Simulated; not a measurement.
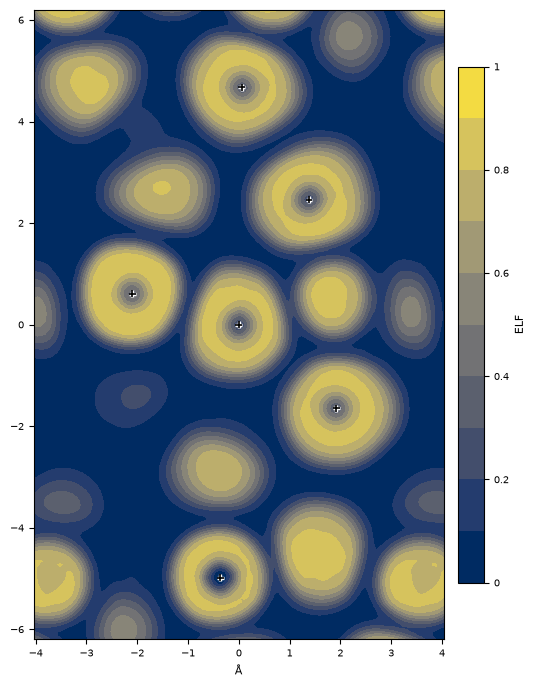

The ELF on a plane through atoms (crosses mark nuclei in the plane).

Level of theory: DFT PBE, scalar-relativistic, plane waves, PAW.

Candidates:
A. YIn$_{15}$O$_{24}$ (cell with a defect), a = 8.10 Å, b = 8.10 Å, c = 8.10 Å, α = 86.97°, β = 86.97°, γ = 86.97°. 
B. YZr$_{7}$O$_{16}$ (cell with a defect), a = 6.82 Å, b = 7.38 Å, c = 7.38 Å, α = 90.58°, β = 116.25°, γ = 116.25°. Spin-polarised.
C. LuIn$_{15}$O$_{24}$ (cell with a defect), a = 8.10 Å, b = 8.10 Å, c = 8.10 Å, α = 86.97°, β = 86.97°, γ = 86.97°. 

Which system is this?

Answer. Candidate B: YZr$_{7}$O$_{16}$ on the (101) plane of the calculation cell, which holds Y, Zr and O. Y–O (2.19 Å): the ELF peaks at about 0.85 in the valence shell of O, 0.6 Å from its nucleus, and drops to about 0.15 between the two atoms; no shared electron pair shows on this line.

Cost: 3 timed runs behind this (PBE relaxation; inputs of 24 to 40 atoms) took 34 s to 1.7 min of wall time each, on 8 threads of Arm Neoverse V1. The hosts were shared with other jobs. The program was a development build.
